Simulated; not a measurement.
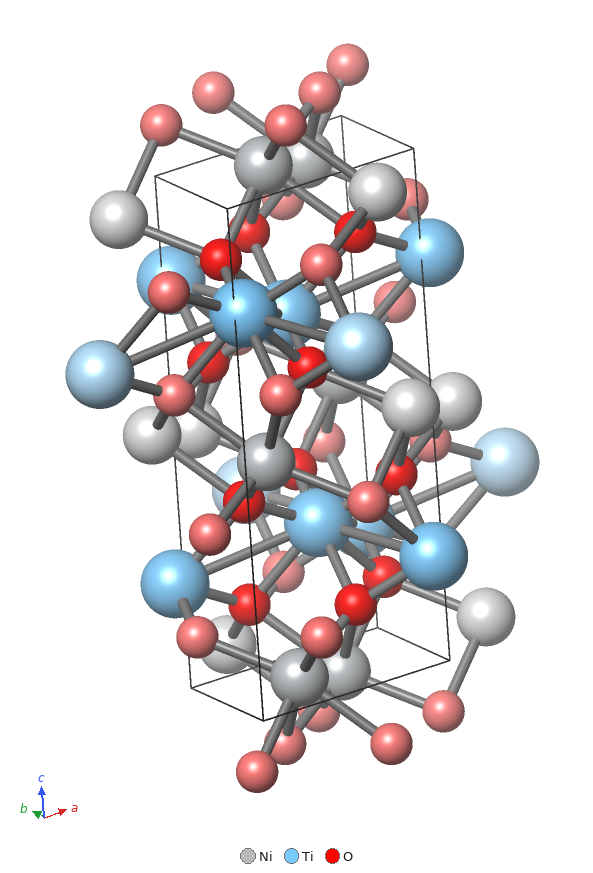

Crystal structure, ball-and-stick style, seen slightly off an axis. The cell (the run's own, in a reduced setting) is outlined; an atom on or near a face, edge or corner is repeated at each equivalent position. Bonded atoms from the next cells complete the picture, in fainter colours.

```
CELL_PARAMETERS angstrom
2.49342 4.31872 0.00000
-2.49342 4.31872 0.00000
0.00000 2.87914 9.11222
ATOMIC_POSITIONS crystal
Ni 0.82470 0.82470 0.52590
Ni 0.32470 0.32470 0.02590
Ni 0.67530 0.67530 0.97410
Ni 0.17530 0.17530 0.47410
Ti 0.92775 0.92775 0.21675
Ti 0.42775 0.42775 0.71675
Ti 0.57225 0.57225 0.28325
Ti 0.07225 0.07225 0.78325
O 0.19235 0.57995 0.36825
O 0.69235 0.07995 0.86825
O 0.85945 0.19235 0.36825
O 0.35945 0.69235 0.86825
O 0.07995 0.35945 0.86825
O 0.57995 0.85945 0.36825
O 0.30765 0.92005 0.13175
O 0.80765 0.42005 0.63175
O 0.64055 0.30765 0.13175
O 0.14055 0.80765 0.63175
O 0.42005 0.14055 0.63175
O 0.92005 0.64055 0.13175
```

Method: DFT, PAW plane waves, PBE+U; a cutoff energy of 420 eV, k-points about 0.37 Å⁻¹ apart, cold smearing of 0.15 eV, U = 2.92 eV and J = 0.45 eV on Ti d, collinear spins. The state is antiferromagnetic. The pressure of the cell is 13 GPa.

Q: List the Bader charges.

A: Ti +2.27 e; Ni +1.23 e; O -1.17 e. The transfer is large, as in an ionic solid.

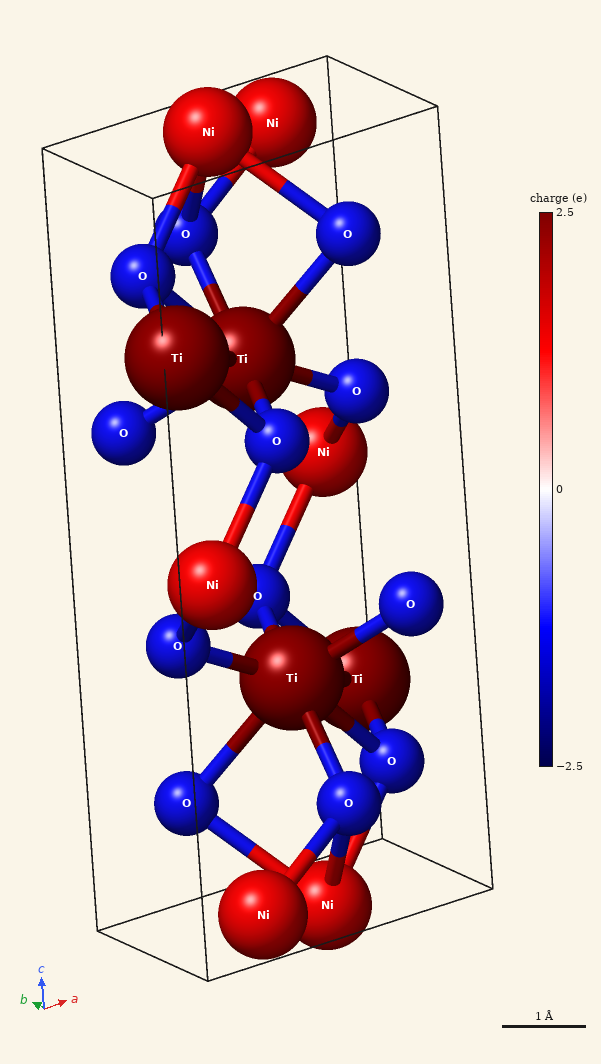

The atoms coloured by those charges.

Provenance: a structure as deposited in the Crystallography Open Database, scaled to 97.3 % of the listed volume; not relaxed. It was the input of a calculation with the program.

At this level of theory the cell isn't at rest (compressed, at 13 GPa and force components up to 0.9 eV/Å), so its distances can differ from those at equilibrium, the more so the softer the solid, and its magnetic state may change on relaxation.

Cost: the run behind this (20 atoms in its input) took 2.3 min of wall time on 4 threads (processor not recorded). The program was a development build.
